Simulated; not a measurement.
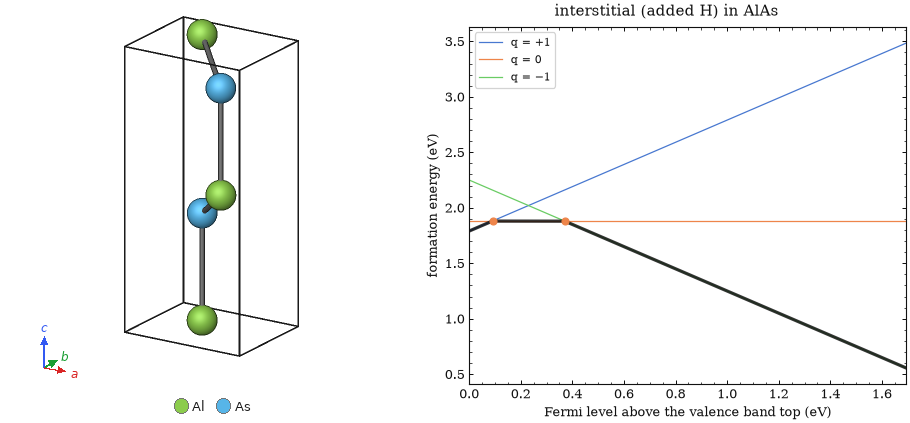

The picture above shows the formation energy of each charge state against the Fermi level for interstitial (added H) in AlAs. The thick line follows the lowest charge state; the axis spans the host's computed gap. The cell is drawn beside the plot.

Structure:
```yaml
crystal:
  lattice:
    - [4.04170, 0.00000, 0.00000]
    - [-2.02080, 3.50020, 0.00000]
    - [0.00000, 0.00000, 6.64120]
  atoms:
    - { symbol: Al, position: [0.33333, 0.66667, 0.00070] }
    - { symbol: Al, position: [0.66667, 0.33333, 0.50070] }
    - { symbol: As, position: [0.33333, 0.66667, 0.37530] }
    - { symbol: As, position: [0.66667, 0.33333, 0.87530] }
```

Method: charge states of a point defect in a periodic supercell, each relaxed, energies over the elements' standard states with the Fermi level at the host's valence band top, point-charge and potential alignment terms added, no band filling term, levels over that top; plane waves with PAW datasets; energies extrapolated to zero smearing. Level: PBE, allowed.

- host atoms in supercell: 16
- wave cutoff: 420 eV
- k mesh: 3×3×3
- occupations: Gaussian
- smearing width: 0.01 eV
- k shift: (0, 0, 0) (mesh steps)
- start displacement: 0 Å
- defect kind: interstitial
- added element: H
- defect place: (0, 0, 0.1786) (fraction of the host cell vector)
- host gap: 1.695 eV
- static dielectric xx yy zz: (11.25, 11.25, 12.03)

**Where do the charge transition levels lie?**

The stable charge changes at 0.09 eV (+1/0) and 0.37 eV (0/−1) above the valence band top.

**Which charge is stable in p-type, intrinsic and n-type conditions?**

The lowest state is +1 at the valence band top, −1 at mid-gap and −1 at the conduction band bottom, 1.70 eV higher.

Note: charged cell in a neutralising background; coarse k mesh; fractional moment from partly filled bands; narrow smearing for a metal; odd k mesh can miss points on the zone edge; potential alignment in doubt; small supercell; symmetry that the supercell leaves at the site kept.

The computed values:

| charge | formation energy with the Fermi level at the valence band top (eV) |
| --- | --- |
| +1 | 1.79 |
| 0 | 1.88 |
| −1 | 2.25 |

Wall time of the runs: PBE single point (16 atoms), 2 s on 4 threads of AMD EPYC 9R45 (Zen 5); PBE relaxation (3 runs, 17 atoms), 69 s to 6 min each on 4 threads of Intel Xeon at 2.5 GHz (Skylake/Cascade Lake). Launch command of the longest: `dft run input.yaml --threads 4 --pin off --max-ram 10240MiB --backend cpu --events-out ev --progress --plain --runs-dir out`. Each time covers all that its run computed. The machines were shared, so the times are rough. The program was a development build.
